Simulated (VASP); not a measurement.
**Energy of Ge along an even scaling of the cell**

System: Ge (P6₃/mmc, 4 atoms in the cell).
Method: Kohn-Sham DFT of a periodic cell, PBEsol, VASP PAW PBE potentials, recommended, no spin polarisation (VASP 6.6.1).

The 7 runs differ only in the geometry, by an even scaling of the cell at fixed fractional positions. The structure derives from a Materials Project entry.

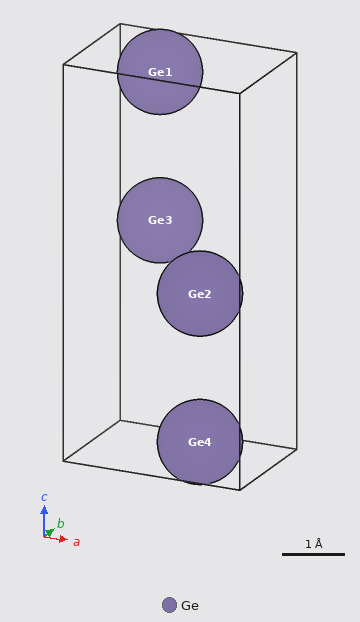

Figure 1. The structure of run 4 (spheres-only view of the cell of the calculation, seen slightly off an axis; atoms are numbered from 1 in the order of the input).

### INCAR of run 4
```
SYSTEM = Ge
ALGO     = Normal         ! electronic algorithm
EDIFF    = 1E-7           ! SCF threshold, eV
ENCUT    = 520            ! plane-wave cutoff, eV
GGA      = PS             ! functional
ISIF     = 2              ! what is computed and relaxed
ISMEAR   = -1             ! smearing method
LASPH    = .TRUE.         ! aspherical terms in the spheres
LCHARG   = .FALSE.        ! write CHGCAR
LREAL    = .FALSE.        ! projectors in reciprocal space
LWAVE    = .FALSE.        ! write WAVECAR
NBANDS   = 36             ! bands
NELM     = 60             ! most SCF steps
PREC     = Accurate       ! precision mode
SIGMA    = 0.05           ! smearing width, eV
```

### KPOINTS of run 4
```
k-points
0
G
  8 8 4
  0 0 0
```

### POSCAR of run 4
```
Ge
1.0
    3.9975858431      0.0000000000      0.0000000000
   -1.9987929216      3.4620108940      0.0000000000
    0.0000000000      0.0000000000      6.5993779500
Ge
4
Direct
    0.3333333333      0.6666666667      0.9370987500
    0.6666666667      0.3333333333      0.4370987500
    0.3333333333      0.6666666667      0.5629012500
    0.6666666667      0.3333333333      0.0629012500
```

Command:
```bash
cat potpaw_PBE.64/Ge_d/POTCAR > POTCAR
mpirun -np 1 vasp_std > vasp.out
```

Run 3 differs from it as follows:
```diff
-    3.9975858431      0.0000000000      0.0000000000
-   -1.9987929216      3.4620108940      0.0000000000
-    0.0000000000      0.0000000000      6.5993779500
+    3.9707555995      0.0000000000      0.0000000000
+   -1.9853777998      3.4387752215      0.0000000000
+    0.0000000000      0.0000000000      6.5550854883
```

### Results, with one run withheld

| run | volume per atom (Å³) | free energy per atom, from the lowest run given (meV) | pressure (GPa) | gap on the mesh (eV) |
| --- | --- | --- | --- | --- |
| 1 | 21.463 | 18.57 | 4.68 | 0.00 |
| 2 | 21.920 | 7.74 | 2.88 | 0.00 |
| 3 | 22.377 | ? | ? | ? |
| 4 | 22.833 | 0.00 | −0.10 | 0.10 |
| 5 | 23.290 | 1.98 | −1.35 | 0.17 |
| 6 | 23.747 | 7.37 | −2.48 | 0.11 |
| 7 | 24.203 | 15.81 | −3.49 | 0.06 |

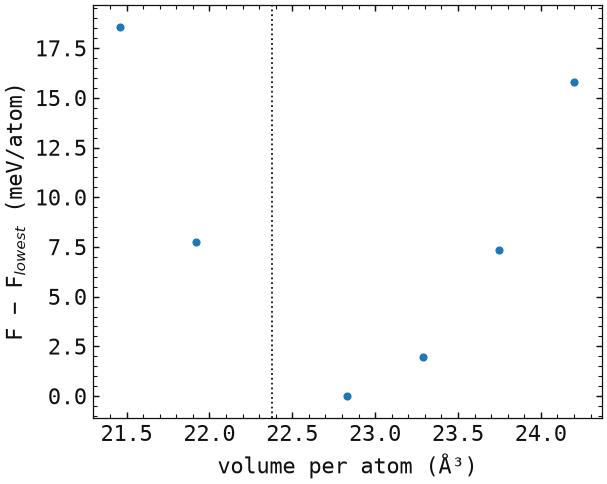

Figure 2. Free energy per atom of the runs given; the dotted line marks run 3.

What should run 3 give?

A cubic polynomial in V^(−2/3) (the Birch–Murnaghan form), fitted to the 6 runs given, misses them by at most 0.03 meV per atom. With x = V^(−2/3) − 0.12410 Å⁻², it reads F = 0.0011082 − 321.17 x + 6.9017e+05 x² + 1.9439e+06 x³ (meV per atom). At run 3 it gives 1.74 meV per atom, and the run itself gives 1.75. The slope of the fit gives a pressure −dF/dV of 1.34 GPa there, and the run prints 1.29 GPa. The two needn't agree exactly: the fit is approximate, and the printed stress carries an error of its own. The fit has its minimum at 22.810 Å³ per atom, where V d²F/dV² gives 66.7 GPa. Cell shape and fractional positions are held, so this is the stiffness under even scaling; the relaxed bulk modulus wasn't computed. The gap on the mesh lies between 0.00 eV (run 1) and 0.17 eV (run 5); run 3 has 0.00 eV. These are gaps of this functional on this mesh, which can miss the band edges; they aren't the measured gap.

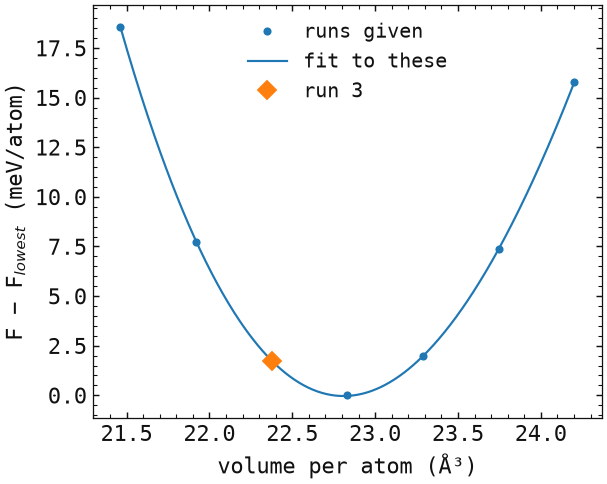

Figure 3. The fit and the withheld run.

### OSZICAR and lines of OUTCAR (run 3)
```
N       E                     dE             d eps       ncg     rms          rms(c)
DAV:   1     0.488135158452E+03    0.48814E+03   -0.28469E+04  2544   0.431E+03
DAV:   2     0.651004981071E+02   -0.42303E+03   -0.41170E+03  2160   0.794E+02
DAV:   3    -0.153460153074E+02   -0.80447E+02   -0.79471E+02  2336   0.206E+02
DAV:   4    -0.198976635523E+02   -0.45516E+01   -0.45350E+01  2540   0.574E+01
DAV:   5    -0.199885941624E+02   -0.90931E-01   -0.90905E-01  2416   0.899E+00    0.471E+00
DAV:   6    -0.197718088598E+02    0.21679E+00   -0.10289E-01  2560   0.284E+00    0.267E+00
DAV:   7    -0.196677115701E+02    0.10410E+00   -0.14478E-01  2288   0.275E+00    0.208E-01
DAV:   8    -0.196700191587E+02   -0.23076E-02   -0.15898E-02  2432   0.125E+00    0.106E-01
DAV:   9    -0.196705245517E+02   -0.50539E-03   -0.50315E-04  2504   0.144E-01    0.270E-02
DAV:  10    -0.196705551140E+02   -0.30562E-04   -0.87469E-05  2800   0.125E-01    0.865E-03
DAV:  11    -0.196705616397E+02   -0.65257E-05   -0.96858E-06  2344   0.180E-02    0.276E-03
DAV:  12    -0.196705622583E+02   -0.61853E-06   -0.88478E-07  2052   0.637E-03    0.819E-04
DAV:  13    -0.196705621871E+02    0.71181E-07   -0.85653E-08  1596   0.292E-03
   1 F= -.19670562E+02 E0= -.19669923E+02  d E =-.127842E-02
[... from OUTCAR:]
  free energy    TOTEN  =       -19.67056219 eV
  energy without entropy =      -19.66928377  energy(sigma->0) =      -19.66992298
 E-fermi :   5.0897     XC(G=0): -10.1788     alpha+bet :-10.5376
  free  energy   TOTEN  =       -19.6705621871 eV
  energy  without entropy=      -19.6692837676  energy(sigma->0) =      -19.66992298
```

Wall times with 4 atoms in the input: PBEsol equation of state (6 runs), 36 to 40 s each; PBEsol single point, 40 s. They ran on one MPI rank of Intel Xeon 6975P-C (Granite Rapids). Each time covers all that its run computed. The hosts were shared with other jobs.
